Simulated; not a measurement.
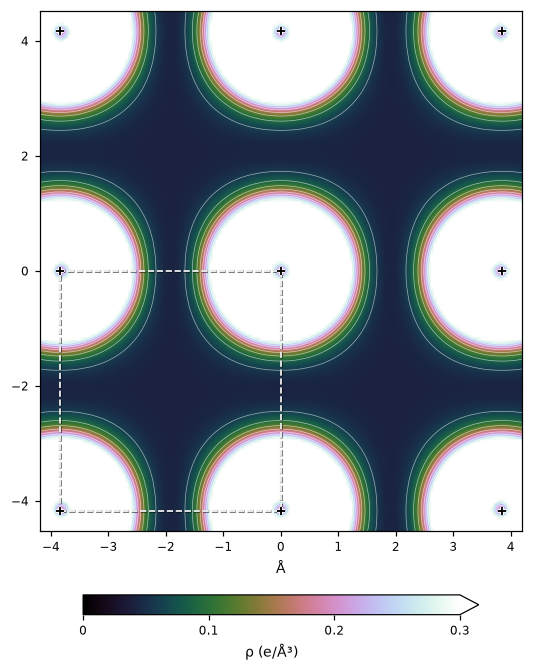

The valence electron density on a plane through atoms (crosses mark nuclei in the plane).

All numbers below come from DFT PBE+D3(BJ), scalar-relativistic, plane waves, PAW.

Candidates:
A. Ba, a = 4.17 Å, b = 4.17 Å, c = 3.85 Å, α = 90.00°, β = 90.00°, γ = 119.99°. Space group P6/mmm.
B. AsP (slab), a = 3.08 Å, b = 3.08 Å, c = 28.00 Å, α = 90.00°, β = 90.00°, γ = 120.00°. Not relaxed (largest force component 0.4 eV/Å).

Which candidate gave the map?

Answer. Candidate A: Ba on the (11̄0) plane of the conventional cell, which holds Ba. Ba–Ba (3.85 Å): ρ at the midpoint is about 0.04 e/Å³. Ba–Ba (4.17 Å): ρ is about 0.04 e/Å³ halfway.

Of two timed runs behind this, the shorter took 3.8 s of wall time and the longer 2.7 min, on one thread of Arm Neoverse V1 or Intel Xeon Platinum 8559C (Emerald Rapids). The hosts were shared with other jobs. The program was a development build.
